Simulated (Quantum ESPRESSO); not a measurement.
# Projected density-of-states run, with input and output: FeO₂ (part 2 of 3)

FeO₂ (R-3m, 3 atoms in the cell); Kohn-Sham DFT of a periodic cell, PBEsol, DFT+U, GBRV 1.5 PBEsol, spin-polarised (Quantum ESPRESSO 7.5); cutoff 761.92 eV, 6×6×6 k-mesh, fermi-dirac of 0.05 eV, collinear spins. The structure derives from a Materials Project entry.

Geometry of the input (Å; fractional positions):
```
1.4959  0.8636  4.9211
-1.4959  0.8636  4.9211
0.0000  -1.7273  4.9211
Fe 0.5000  0.5000  0.5000
O  0.2321  0.2321  0.2321
O  0.7679  0.7679  0.7679
```

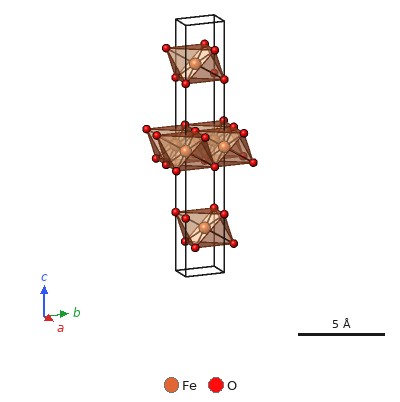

*The input geometry (polyhedral view of the cell 3 times as large as that of the calculation, set on its symmetry axes, seen slightly off an axis; polyhedra are completed across the faces of the cell). An atom can appear more than once, as a periodic image.*

Log, continued:
```
     =================== HUBBARD OCCUPATIONS ===================
     ------------------------ ATOM    1 ------------------------
     Tr[ns(  1)] (up, down, total) =   4.83027  0.84313  5.67340
     Atomic magnetic moment for atom   1 =   3.98714
     SPIN  1
     eigenvalues:
       0.921  0.921  0.996  0.996  0.996
     eigenvectors (columns):
      -0.000  0.000  0.000  0.000  1.000
       0.661 -0.391  0.312  0.559 -0.000
      -0.391 -0.661 -0.559  0.312 -0.000
       0.326  0.551 -0.671  0.374 -0.000
      -0.551  0.326  0.374  0.671 -0.000
     occupation matrix ns (before diag.):
       0.996 -0.000  0.000 -0.000 -0.000
      -0.000  0.952 -0.000  0.000  0.037
       0.000 -0.000  0.952  0.037 -0.000
      -0.000  0.000  0.037  0.965  0.000
      -0.000  0.037 -0.000  0.000  0.965
     SPIN  2
     eigenvalues:
       0.075  0.075  0.078  0.307  0.307
     eigenvectors (columns):
      -0.000  0.000 -1.000  0.000 -0.000
      -0.251  0.635  0.000  0.634 -0.363
       0.635  0.251  0.000 -0.363 -0.634
       0.680  0.269  0.000  0.339  0.592
      -0.269  0.680  0.000 -0.592  0.339
     occupation matrix ns (before diag.):
       0.078  0.000  0.000 -0.000 -0.000
       0.000  0.199  0.000 -0.000 -0.115
       0.000  0.000  0.199 -0.115 -0.000
      -0.000 -0.000 -0.115  0.183  0.000
      -0.000 -0.115 -0.000  0.000  0.183

     Number of occupied Hubbard levels =    5.6734

 ------ SPIN UP ------------

          k = 0.0000 0.0000 0.0000 (  1829 PWs)   bands (ev):

   -85.8825 -52.0305 -51.8881 -51.8881 -13.2057 -11.1347  -2.7311  -2.7311
    -2.6787  -1.5545  -1.5545   2.8698   4.3300   4.3300   4.6878   6.0075
     6.0075  11.2715  14.4928  18.2702  22.3228  22.3228  25.7020  26.2580

          k =-0.0000-0.2723 0.0478 (  1834 PWs)   bands (ev):

   -85.8813 -52.0288 -51.9006 -51.8911 -12.9158 -11.2628  -2.6302  -2.4837
    -2.4303  -1.6524  -1.5793   2.5855   3.6492   4.0925   4.8843   5.1830
     5.9073  12.4709  15.5321  18.3011  20.5287  22.7347  22.9549  26.3414

          k =-0.0000-0.5447 0.0956 (  1812 PWs)   bands (ev):

   -85.8790 -52.0253 -51.9256 -51.8971 -12.2712 -11.5172  -2.7705  -2.1571
    -1.9109  -1.5559  -1.1790   1.8426   2.5075   3.3318   4.0234   5.2185
     5.9062  14.7391  17.0253  17.9516  19.3747  20.8097  23.3451  23.7508

          k = 0.0000 0.8170-0.1434 (  1826 PWs)   bands (ev):

   -85.8778 -52.0235 -51.9380 -51.9001 -11.8935 -11.6566  -3.0227  -2.1909
    -1.6986  -1.2097  -0.4270   1.3043   1.6379   2.8163   3.7527   5.3724
     5.9550  16.4518  16.5611  17.7144  19.8840  20.3679  21.3954  23.8559

          k =-0.2358-0.1362 0.0956 (  1824 PWs)   bands (ev):

   -85.8813 -52.0288 -51.9006 -51.8911 -12.9107 -11.2706  -2.6098  -2.4840
    -2.4433  -1.6513  -1.5782   2.6005   3.5737   4.0865   4.8742   5.2556
     5.9128  12.5094  15.4635  18.3107  20.6098  22.4998  22.9811  26.4796

          k =-0.2358-0.4085 0.1434 (  1820 PWs)   bands (ev):

   -85.8795 -52.0261 -51.9170 -51.8980 -12.4351 -11.4610  -2.5298  -2.1954
    -2.1827  -1.6932  -1.3123   1.9276   3.0614   3.2495   4.5873   5.3001
     5.5196  14.2358  16.6833  18.5204  19.4845  20.6885  23.5951  24.2649

          k =-0.2358 0.9531-0.0956 (  1819 PWs)   bands (ev):

   -85.8778 -52.0235 -51.9316 -51.9066 -11.9018 -11.6460  -2.7242  -2.2365
    -1.7360  -1.3256  -0.7409   1.2642   2.0283   2.8125   3.7957   5.3792
     5.6041  16.3531  17.6712  17.7585  19.7239  20.1684  21.2913  23.6202

          k =-0.2358 0.6808-0.0478 (  1818 PWs)   bands (ev):

   -85.8778 -52.0235 -51.9316 -51.9066 -11.9076 -11.6409  -2.7211  -2.2360
    -1.7492  -1.3208  -0.7145   1.2774   2.0065   2.8040   3.7442   5.3712
     5.6618  16.1873  17.5325  18.1207  19.5848  20.1777  21.4417  23.4307

          k =-0.2358 0.4085 0.0000 (  1825 PWs)   bands (ev):

   -85.8795 -52.0261 -51.9170 -51.8980 -12.4462 -11.4482  -2.5183  -2.2076
    -2.1899  -1.6947  -1.3004   1.9523   3.1261   3.1291   4.5762   5.4186
     5.4415  14.0887  17.0322  18.1140  19.5781  20.8017  23.6923  23.9703

          k =-0.4717-0.2723 0.1912 (  1824 PWs)   bands (ev):

   -85.8790 -52.0253 -51.9256 -51.8971 -12.2538 -11.5362  -2.7692  -2.1525
    -1.9064  -1.5562  -1.1729   1.7817   2.3676   3.2959   4.1094   5.4684
     5.9495  14.5275  16.3870  18.9014  19.1622  20.1194  23.7439  24.9864

          k =-0.4717 1.0893-0.0478 (  1825 PWs)   bands (ev):

   -85.8778 -52.0235 -51.9316 -51.9066 -11.8901 -11.6567  -2.7390  -2.2237
    -1.7293  -1.3267  -0.7190   1.2059   1.8747   2.8219   3.9053   5.5505
     5.6364  16.0094  17.0159  18.5188  19.0338  19.9300  22.6345  24.3048

          k =-0.4717 0.8170 0.0000 (  1817 PWs)   bands (ev):

   -85.8772 -52.0226 -51.9230 -51.9230 -11.7070 -11.7068  -2.4263  -2.4108
    -1.6001  -0.9952  -0.9898   0.7363   2.6408   2.6535   2.9506   5.4406
     5.5182  17.5977  18.1035  18.1231  19.1974  19.4240  20.7503  23.7619

          k = 0.7075 0.4085-0.2868 (  1838 PWs)   bands (ev):

   -85.8778 -52.0235 -51.9380 -51.9001 -11.8717 -11.6757  -3.0493  -2.1827
    -1.6701  -1.2096  -0.3757   1.1295   1.4912   2.7639   3.9433   5.6956
     6.0212  15.5112  16.3039  18.0690  19.2327  20.3619  23.6788  23.9048

          k =-0.0000 0.0000 0.1434 (  1834 PWs)   bands (ev):

   -85.8825 -52.0305 -51.8881 -51.8881 -13.1913 -11.1597  -2.7307  -2.7307
    -2.6448  -1.5542  -1.5542   2.9343   4.3230   4.3230   4.5051   6.0126
     6.0126  11.5646  14.3922  18.1393  22.3800  22.3800  25.1964  26.3037

          k =-0.0000-0.2723 0.1912 (  1818 PWs)   bands (ev):

   -85.8813 -52.0288 -51.9006 -51.8911 -12.8953 -11.2929  -2.6489  -2.4821
    -2.3831  -1.6528  -1.5827   2.6096   3.7803   4.0793   4.5977   5.2083
     5.9196  12.8772  15.2603  18.3730  20.4906  22.8418  23.0154  25.9036

          k =-0.0000 1.0893-0.0478 (  1819 PWs)   bands (ev):

   -85.8790 -52.0253 -51.9256 -51.8971 -12.2542 -11.5350  -2.7843  -2.1548
    -1.8833  -1.5565  -1.2151   1.7868   2.5951   3.3185   4.2000   5.0185
     5.9204  15.0767  16.4661  18.2604  19.5935  21.0743  22.2774  23.7573

          k =-0.0000 0.8170 0.0000 (  1824 PWs)   bands (ev):

   -85.8778 -52.0235 -51.9380 -51.9001 -11.8884 -11.6610  -3.0293  -2.1888
    -1.6915  -1.2097  -0.4157   1.2619   1.5989   2.8031   3.8000   5.4547
     5.9717  16.1610  16.5159  17.7827  19.6956  20.4412  21.9332  23.8117

          k =-0.0000 0.5447 0.0478 (  1826 PWs)   bands (ev):

   -85.8790 -52.0253 -51.9256 -51.8971 -12.2710 -11.5178  -2.7627  -2.1559
    -1.9223  -1.5558  -1.1580   1.8394   2.3951   3.3203   3.9964   5.4242
     5.9209  14.5061  16.8415  18.2124  19.3492  20.4525  23.7445  24.5644

          k =-0.2358-0.1362 0.2390 (  1818 PWs)   bands (ev):

   -85.8813 -52.0288 -51.9006 -51.8911 -12.8847 -11.3088  -2.6166  -2.4828
    -2.4009  -1.6505  -1.5803   2.6463   3.5843   4.0675   4.6714   5.2976
     5.9305  12.9961  15.0748  18.3994  20.6625  22.3988  23.0687  25.4547

          k =-0.2358 1.2255 0.0000 (  1821 PWs)   bands (ev):

   -85.8795 -52.0262 -51.9170 -51.8980 -12.4121 -11.4875  -2.5503  -2.1872
    -2.1546  -1.6895  -1.3368   1.8802   3.0224   3.4184   4.5967   5.1339
     5.5981  14.6535  16.0328  19.0908  19.4463  20.6274  23.4541  23.7853

          k =-0.2358 0.9531 0.0478 (  1820 PWs)   bands (ev):

   -85.8778 -52.0235 -51.9316 -51.9066 -11.8897 -11.6569  -2.7347  -2.2306
    -1.7190  -1.3312  -0.7570   1.2200   1.9704   2.8377   3.8982   5.4222
     5.6102  16.4508  17.0666  17.9179  19.4159  20.9664  21.0259  24.0561

          k =-0.2358 0.6808 0.0956 (  1816 PWs)   bands (ev):

   -85.8778 -52.0235 -51.9316 -51.9066 -11.9022 -11.6459  -2.7285  -2.2295
    -1.7460  -1.3213  -0.7032   1.2470   1.9245   2.8154   3.7985   5.4398
     5.6947  16.0242  17.2575  18.3932  19.3050  20.0273  22.0082  23.9573

          k = 0.9434 0.5447-0.2390 (  1820 PWs)   bands (ev):

   -85.8790 -52.0253 -51.9256 -51.8971 -12.2358 -11.5550  -2.7832  -2.1502
    -1.8782  -1.5567  -1.2103   1.7306   2.4501   3.2829   4.2522   5.3013
     5.9634  14.8984  15.9532  18.8364  19.8638  19.9244  23.5522  23.7508

          k = 0.9434 0.2723-0.1912 (  1823 PWs)   bands (ev):

   -85.8778 -52.0235 -51.9316 -51.9066 -11.8834 -11.6626  -2.7420  -2.2243
    -1.7155  -1.3319  -0.7464   1.1920   1.8988   2.8355   3.9536   5.5161
     5.6187  16.2478  16.8617  18.1903  19.1565  20.3467  22.2041  23.9728

          k = 0.9434-0.0000-0.1434 (  1822 PWs)   bands (ev):

   -85.8772 -52.0226 -51.9230 -51.9230 -11.7070 -11.7068  -2.4262  -2.4109
    -1.6001  -0.9954  -0.9897   0.7363   2.6094   2.6912   2.9440   5.4444
     5.5147  17.6006  17.9841  18.3381  18.8308  19.9062  20.4770  24.0798

          k = 0.7075 0.4085-0.1434 (  1833 PWs)   bands (ev):

   -85.8778 -52.0235 -51.9380 -51.9001 -11.8775 -11.6706  -3.0426  -2.1847
    -1.6772  -1.2097  -0.3902   1.1749   1.5254   2.7769   3.8954   5.6160
     6.0048  15.7090  16.3751  17.9566  19.3800  20.4340  23.1260  23.7231

          k =-0.0000 0.0000 0.2868 (  1831 PWs)   bands (ev):

   -85.8825 -52.0305 -51.8881 -51.8881 -13.1616 -11.2105  -2.7297  -2.7297
    -2.5773  -1.5535  -1.5535   3.1289   4.0886   4.3090   4.3090   6.0229
     6.0229  12.2875  14.0277  17.8894  22.5011  22.5011  24.5660  26.3878

          k =-0.0000 1.3616 0.0478 (  1818 PWs)   bands (ev):

   -85.8813 -52.0288 -51.9006 -51.8911 -12.8686 -11.3318  -2.6499  -2.4809
    -2.3465  -1.6520  -1.5853   2.6494   3.9402   4.0605   4.2391   5.2680
     5.9371  13.5718  14.6447  18.4530  20.5837  23.0295  23.1065  24.2125

          k =-0.0000 1.0893 0.0956 (  1822 PWs)   bands (ev):

   -85.8790 -52.0253 -51.9256 -51.8971 -12.2360 -11.5543  -2.7905  -2.1513
    -1.8664  -1.5569  -1.2316   1.7327   2.5650   3.2940   4.3205   5.0525
     5.9490  15.3621  15.7631  18.5437  19.8474  20.9579  22.0445  23.7580

          k = 1.1792 0.6808-0.1912 (  1826 PWs)   bands (ev):

   -85.8813 -52.0288 -51.9006 -51.8911 -12.8631 -11.3400  -2.6362  -2.4812
    -2.3531  -1.6509  -1.5841   2.6709   3.7537   4.0547   4.3724   5.3013
     5.9425  13.7555  14.4252  18.4702  20.6685  22.8190  23.1336  24.0676

          k = 1.1792 0.4085-0.1434 (  1812 PWs)   bands (ev):

   -85.8795 -52.0262 -51.9170 -51.8980 -12.4000 -11.5013  -2.5597  -2.1847
    -2.1399  -1.6873  -1.3496   1.8575   3.0074   3.5124   4.5868   5.0557
     5.6325  15.1654  15.4320  19.1725  19.5500  20.9594  22.6203  23.7311

          k = 0.0000 0.0000-0.4301 (  1834 PWs)   bands (ev):

   -85.8825 -52.0305 -51.8881 -51.8881 -13.1461 -11.2363  -2.7292  -2.7292
    -2.5436  -1.5532  -1.5532   3.3313   3.7812   4.3020   4.3020   6.0281
     6.0281  12.9218  13.5580  17.7735  22.5653  22.5653  24.3359  26.4240

 ------ SPIN DOWN ----------

          k = 0.0000 0.0000 0.0000 (  1829 PWs)   bands (ev):

   -80.8988 -47.1234 -47.0668 -47.0668 -13.0806 -11.1257   1.0884   1.3376
     1.3376   4.2933   4.2933   4.7716   7.2313   7.2313   8.2913   9.2432
     9.2432  11.8102  15.1315  18.7513  23.3289  23.3289  26.0614  27.1709

          k =-0.0000-0.2723 0.0478 (  1834 PWs)   bands (ev):

   -80.8974 -47.1209 -47.0835 -47.0707 -12.8039 -11.1645   1.1464   1.3808
     1.4878   3.1596   3.8520   4.9042   7.3896   7.6206   8.2667   8.7369
     9.0423  12.9282  16.2055  18.8850  21.3857  23.4914  23.9838  27.0397

          k =-0.0000-0.5447 0.0956 (  1812 PWs)   bands (ev):

   -80.8944 -47.1178 -47.1150 -47.0785 -12.1572 -11.2881   0.7046   1.3685
     1.8296   2.5667   3.1778   4.4553   7.4000   7.8468   8.0566   8.5109
     8.9828  15.1579  17.7292  18.8486  19.8055  21.5347  23.9116  24.7582

          k = 0.0000 0.8170-0.1434 (  1826 PWs)   bands (ev):

   -80.8929 -47.1336 -47.1132 -47.0824 -11.6194 -11.5343   0.0879   1.4466
     2.0431   2.8720   2.9970   3.8446   7.3207   7.7139   7.9114   8.6793
     9.1412  16.8207  17.5428  18.1071  20.4351  21.0875  22.0433  24.7829

          k =-0.2358-0.1362 0.0956 (  1824 PWs)   bands (ev):

   -80.8974 -47.1209 -47.0835 -47.0707 -12.7990 -11.1717   1.1274   1.4292
     1.4852   3.1353   3.8584   4.8875   7.3789   7.6181   8.2546   8.7858
     9.0395  12.9564  16.1516  18.8855  21.4859  23.1852  24.0062  27.1938

          k =-0.2358-0.4085 0.1434 (  1820 PWs)   bands (ev):

   -80.8951 -47.1172 -47.1053 -47.0797 -12.3356 -11.2488   1.0252   1.3278
     1.7459   2.5755   3.0990   4.7101   7.7199   7.8304   8.0216   8.5063
     8.7522  14.6391  17.3650  19.3854  20.0949  21.4044  24.3457  24.8276

          k =-0.2358 0.9531-0.0956 (  1819 PWs)   bands (ev):

   -80.8929 -47.1249 -47.1133 -47.0910 -11.7532 -11.3999   0.5051   1.1288
     1.9098   2.6324   3.0378   3.9354   7.5279   7.7763   8.0386   8.5520
     8.8425  16.7642  18.2859  18.5198  20.3652  20.7635  21.8315  24.3671

          k =-0.2358 0.6808-0.0478 (  1818 PWs)   bands (ev):

   -80.8929 -47.1249 -47.1133 -47.0910 -11.7640 -11.3887   0.5111   1.1653
     1.9315   2.6045   2.9917   3.9102   7.5333   7.7731   8.0455   8.5970
     8.8319  16.5894  18.4226  18.7028  20.0691  20.8282  21.9733  24.0886

          k =-0.2358 0.4085 0.0000 (  1825 PWs)   bands (ev):

   -80.8951 -47.1172 -47.1053 -47.0797 -12.3471 -11.2347   1.0987   1.3211
     1.7429   2.4544   3.1061   4.7326   7.7264   7.8349   8.0252   8.5779
     8.7087  14.4846  17.7164  18.9816  20.1613  21.5632  24.3929  24.5066

          k =-0.4717-0.2723 0.1912 (  1824 PWs)   bands (ev):

   -80.8944 -47.1178 -47.1150 -47.0785 -12.1455 -11.2997   0.6273   1.2326
     1.8345   2.8257   3.1692   4.4872   7.3714   7.8430   8.0275   8.6252
     9.0005  14.8879  17.3301  19.4422  19.8013  20.7266  24.7463  25.7728

          k =-0.4717 1.0893-0.0478 (  1825 PWs)   bands (ev):

   -80.8929 -47.1249 -47.1133 -47.0910 -11.7541 -11.3961   0.3914   1.1156
     1.9224   2.5349   3.2376   4.0348   7.5023   7.7676   8.0250   8.6111
     8.8619  16.3787  17.9623  18.9683  19.5218  20.6400  23.2997  25.0101

          k =-0.4717 0.8170 0.0000 (  1817 PWs)   bands (ev):

   -80.8921 -47.1131 -47.1131 -47.1121 -11.4977 -11.4976   0.9385   1.0156
     1.0458   2.9595   3.3048   3.3574   7.4604   8.0030   8.0035   8.6077
     8.6614  18.2802  18.5555  18.6196  19.7563  20.0063  21.3404  24.2820

          k = 0.7075 0.4085-0.2868 (  1838 PWs)   bands (ev):

   -80.8929 -47.1336 -47.1132 -47.0824 -11.6387 -11.5090  -0.0640   1.2797
     2.0814   2.8191   3.3316   4.0218   7.2666   7.7202   7.9158   8.7371
     9.1719  15.9969  17.1160  18.6302  19.5650  21.2270  24.5345  24.7432

          k =-0.0000 0.0000 0.1434 (  1834 PWs)   bands (ev):

   -80.8988 -47.1234 -47.0668 -47.0668 -13.0654 -11.1503   1.2086   1.3406
     1.3406   4.2864   4.2864   4.5621   7.2310   7.2310   8.2883   9.2466
     9.2466  12.1169  15.0202  18.5963  23.3989  23.3989  25.6701  27.2176

          k =-0.0000-0.2723 0.1912 (  1818 PWs)   bands (ev):

   -80.8974 -47.1209 -47.0835 -47.0707 -12.7823 -11.1962   1.0657   1.4968
     1.5635   3.2093   3.8330   4.7051   7.3897   7.6212   8.2737   8.6642
     9.0541  13.3794  15.8854  18.9246  21.4027  23.6392  24.0682  26.6357

          k =-0.0000 1.0893-0.0478 (  1819 PWs)   bands (ev):

   -80.8944 -47.1178 -47.1150 -47.0785 -12.1376 -11.3106   0.6200   1.3352
     1.8450   2.7719   3.1539   4.4435   7.3939   7.8500   8.0436   8.4136
     8.9924  15.5428  17.0428  19.1118  20.1915  21.8935  22.8362  24.7670

          k =-0.0000 0.8170 0.0000 (  1824 PWs)   bands (ev):

   -80.8929 -47.1336 -47.1132 -47.0824 -11.6252 -11.5270   0.0479   1.4008
     2.0522   2.8592   3.0846   3.8899   7.3095   7.7155   7.9122   8.6911
     9.1489  16.6371  17.2931  18.3287  20.1340  21.1823  22.6744  24.7200

          k =-0.0000 0.5447 0.0478 (  1826 PWs)   bands (ev):

   -80.8944 -47.1178 -47.1150 -47.0785 -12.1610 -11.2828   0.7075   1.3135
     1.8245   2.5961   3.1853   4.4796   7.3898   7.8433   8.0481   8.6159
     8.9868  14.8837  17.8268  18.8292  19.8222  21.0859  24.7488  25.1978
```

Cost: the Quantum ESPRESSO run behind this (3 atoms in its input) took 2.1 min (wall time) on 2 MPI ranks of Intel Xeon Platinum 8488C (Sapphire Rapids). The host was shared with other jobs.
